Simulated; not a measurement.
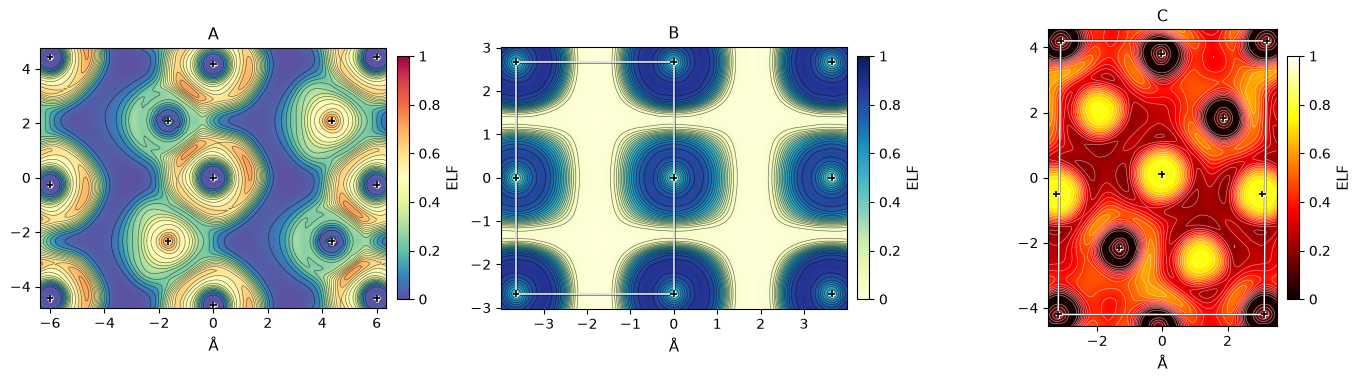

The ELF of 3 systems, each on a plane through atoms (crosses mark nuclei in the plane).

The calculation used DFT PBE, scalar-relativistic, plane waves, PAW.

System 1: Ga2HgTe4, the (11̄0) plane of the conventional cell. Space group I-4; a cell that goes back to a database of computed crystals (as listed there, or changed since), not necessarily the ambient phase; started from the database_82 prototype, which need not be the ambient phase.

```
Ga Hg Te
1.0
     6.26709    0.00000    0.00000
     0.00000    6.26709    0.00000
     0.00000    0.00000   12.00974
Ga Hg Te
4 2 8
Direct
  0.00000 0.00000 0.50000
  0.50000 0.50000 0.00000
  0.50000 0.00000 0.25000
  0.00000 0.50000 0.75000
  0.00000 0.00000 0.00000
  0.50000 0.50000 0.50000
  0.77586 0.24720 0.36144
  0.27586 0.74720 0.86144
  0.24720 0.22414 0.63856
  0.74720 0.72414 0.13856
  0.25280 0.27586 0.13856
  0.75280 0.77586 0.63856
  0.22414 0.75280 0.36144
  0.72414 0.25280 0.86144
```

System 2: AlRh, the (110) plane of the conventional cell. Space group P-1; a generated structure, not necessarily the stable one; computed without spin polarisation.

```
CELL_PARAMETERS angstrom
-0.06462 -5.94379 0.06822
-0.02643 -0.06755 6.07372
-6.32280 -0.06327 0.02500
ATOMIC_POSITIONS crystal
Al 0.11979 0.58725 0.67902
Al 0.59323 0.11181 0.17875
Al 0.40676 0.88819 0.82126
Al 0.11067 0.15834 0.61533
Al 0.88933 0.84167 0.38469
Al 0.15121 0.10444 0.12677
Al 0.84878 0.89555 0.87322
Al 0.88021 0.41275 0.32098
Rh 0.67709 0.60581 0.63017
Rh 0.60933 0.68177 0.11752
Rh 0.67575 0.13534 0.57371
Rh 0.32423 0.86467 0.42630
Rh 0.13079 0.67927 0.07371
Rh 0.32289 0.39419 0.36982
Rh 0.39067 0.31825 0.88251
Rh 0.86919 0.32075 0.92629
```

System 3: KF, the (010) plane of the conventional cell. Space group Immm; changed on purpose from its base cell (strain -0.0750 x Voigt [0, 0, 0, 0, 1, 0], atoms carried along).

```xyz
4
Lattice="2.5732 0.0000 2.5732 2.7738 0.0000 -2.7738 0.0000 5.3470 0.0000" Properties=species:S:1:pos:R:3 pbc="T T T"
K     0.0000    0.0000    0.0000
K     2.6735    2.6735   -0.1003
F     2.6735    0.0000   -0.1003
F     0.0000    2.6735    0.0000
```

Q: Match each panel to its system.

A: Panel A is system 1, Ga2HgTe4: the plane holds Ga, Hg and Te. Ga–Te (2.67 Å): the ELF peaks at about 0.75 between the atoms. Panel B is system 3, KF: the plane holds K and F. K–F (2.67 Å): the ELF is about 0.05 at the midpoint (a closed-shell, largely ionic contact). Panel C is system 2, AlRh: the plane holds Al and Rh.

Wall-clock times: PBE single point (2 runs, 2 to 16 atoms), 3.3 to 84 s each on 1 to 4 threads; PBE cell relaxation (7 atoms), 6.8 min on one thread. They ran on Arm Neoverse V1. Launch command of the longest: `dft run input.yaml --threads 1 --pin off --max-ram 2560MiB --backend cpu --events-out ev --progress --plain --runs-dir out`. Each time covers all that its run computed. The hosts were shared, and the program was a development build.
